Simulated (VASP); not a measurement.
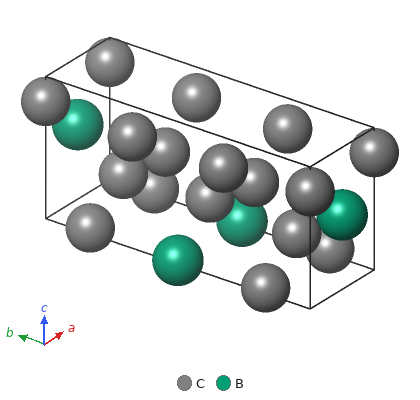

BC₅, space group Imm2 (No. 44), a = 2.505 Å, b = 7.725 Å, c = 3.734 Å, α = 90.00°, β = 90.00°, γ = 90.00°. Origin: a cell listed in the Materials Project, as set up for an electronic-structure calculation. Forms under 0.4 % of the area are left out. Forms are taken in the Laue class: a face and its opposite count as one form.

Q: What shape follows from the Bravais–Friedel–Donnay–Harker rule?

A: The forms computed, by share of the surface:

```json
{"form": "{011}", "faces": "4", "d (Å)": "3.362", "share of area (%)": "42.5"}
{"form": "{020}", "faces": "2", "d (Å)": "3.863", "share of area (%)": "28.6"}
{"form": "{110}", "faces": "4", "d (Å)": "2.383", "share of area (%)": "25.1"}
{"form": "{101}", "faces": "4", "d (Å)": "2.080", "share of area (%)": "3.8"}
```

Widths along a, b and c stand as 1.00 : 0.59 : 0.75.

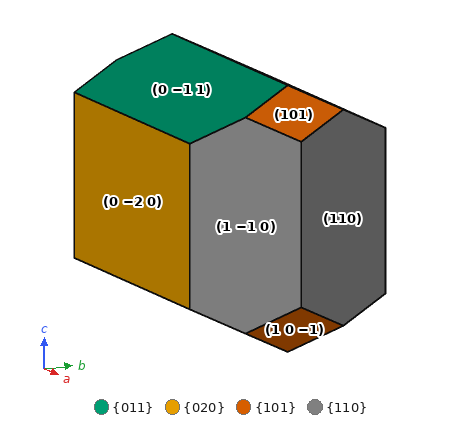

The computed shape, faces indexed. The rule is geometric and ignores bonding and growth conditions.

Timing: the PBE single point behind this (6 atoms in its input) took 6.3 min of wall time on one MPI rank of Intel Xeon Platinum 8259CL (Skylake/Cascade Lake). Launch command: `mpirun -np 1 vasp_std > vasp.out`. The host was shared with other jobs.
